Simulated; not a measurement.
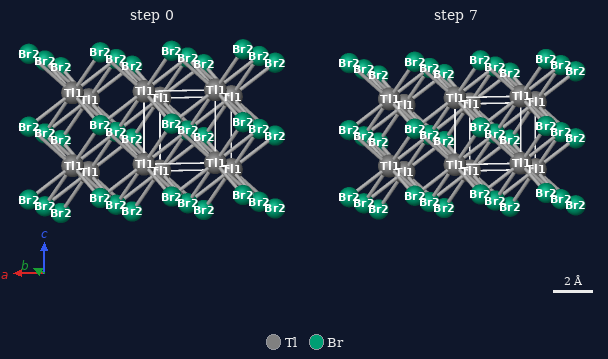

The structure of crystalline TlBr (set up in Pm-3m) before (left) and after (right) a relaxation, at one scale.

The picture is a ball-and-stick view of the cell of the calculation, repeated 2 × 1 × 1 with one cell outlined, seen from a free direction.

Case: relaxed at 16 GPa.

The calculation used DFT LDA, scalar-relativistic, plane waves, PAW.

Input
```yaml
crystal:
  lattice:
    - [3.8397026448, 0.0, 0.0]
    - [0.0, 3.8397026448, 0.0]
    - [0.0, 0.0, 3.8397026448]
  atoms:
    - { symbol: Tl, position: [0.0, 0.0, 0.0] }
    - { symbol: Br, position: [0.5, 0.5, 0.5] }
basis:
  ecutwfc: 420
kpoints:
  mp_grid: { grid: [8, 8, 8] }
hamiltonian:
  xc: lda
scf:
  occupations: { method: fixed }
output:
  forces: true
  stress: true
  eigenvalues: true
relax:
  adjacent_minimum: "off"
  f_tol: 0.001
  max_steps: 60
  cell: { stress_tol: 0.02, p_target: 16.0 }
```

Command:
```bash
dft run input.yaml --threads 1 --pin off --max-ram 1228MiB --backend cpu --events-out ev --progress --plain --runs-dir out
```

Question: What changed between the two?

Answer: The atoms keep their places relative to the cell (all moves are under 0.005 Å). Cell: a = b = c 3.840 → 3.531 Å (−8.0 %). Volume −22.2 %. Among the contacts that change: Tl1–Br2 3.325 → 3.058 Å. The space group stays Pm-3m (No. 221). Over 5 accepted moves (7 points after the start) the energy rises by 0.488 eV per cell of the calculation. With the target pressure of 16 GPa, the enthalpy E + pV changes by −0.769 eV per cell of the calculation. All forces vanish by symmetry, so only the cell relaxes. The pressure goes from −0.01 to 16.00 GPa. At 2 points the geometry stayed and the basis and grid were re-selected for the new cell (energy shift of 2.2 meV per cell of the calculation at most each time).

Cost: the LDA cell relaxation behind this (2 atoms in its input) took 6.2 s (wall time) on one thread of Intel Xeon 6975P-C (Granite Rapids), with a peak memory of 0.34 GiB. The host was shared, and the program was a development build.
